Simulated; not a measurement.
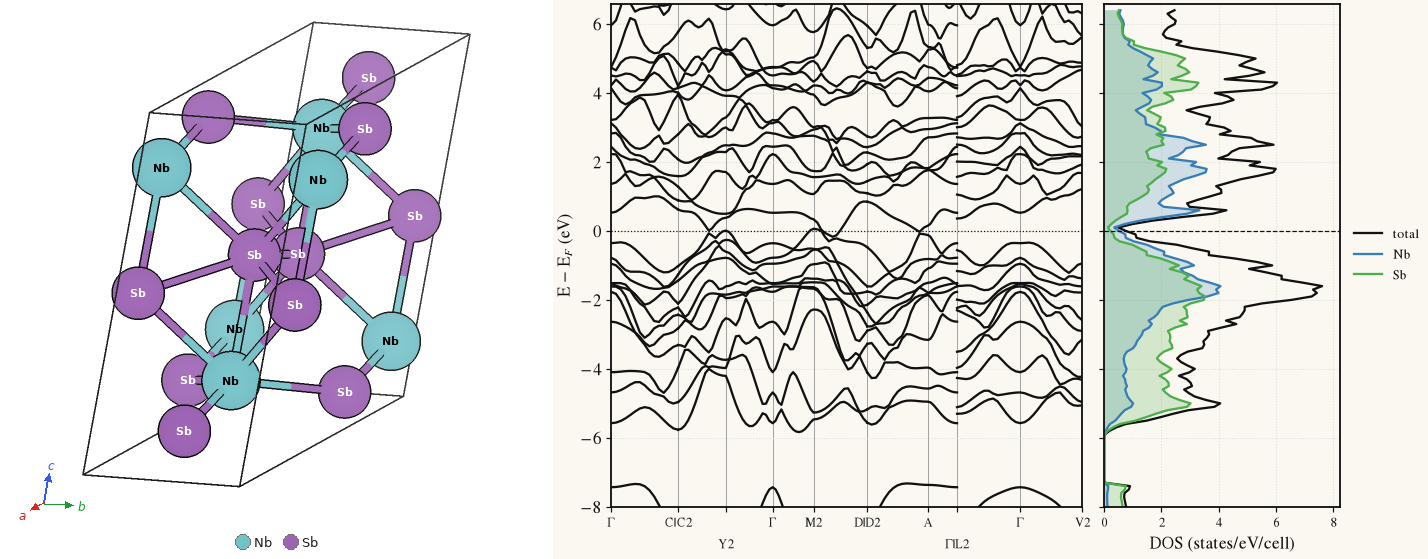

Band structure and density of states of NbSb₂, space group C2/m, 6 atoms in the cell, beside the structure. Method: DFT PBEsol, scalar-relativistic, plane waves, PAW, no spin polarisation, 10×10×6 k mesh, 420 eV cutoff. Energies are counted from the Fermi level. The partial curves are projected on Löwdin-orthogonalised atomic shells.

A metal: bands cross the Fermi level along this path. The last band that the electron count would fill rises to 0.06 eV above the Fermi level at M2, leaving holes there, and the next band dips to 0.17 eV below it between M2 and D, holding electrons: an overlap of 0.23 eV, small enough to call it a semimetal. At Γ the nearest levels lie 0.36 eV below and 0.53 eV above the Fermi level. The density of states at the Fermi level isn't well fixed here: it changes fast, and within 0.3 eV it runs from 0.5 to 1.7 per eV and cell.

The PBEsol single point behind this (6 atoms in its input) took 6.8 min of wall time on one thread of Arm Neoverse V1, with a peak memory of 2.2 GiB. The host was shared, so the time is rough. The program was a development build.
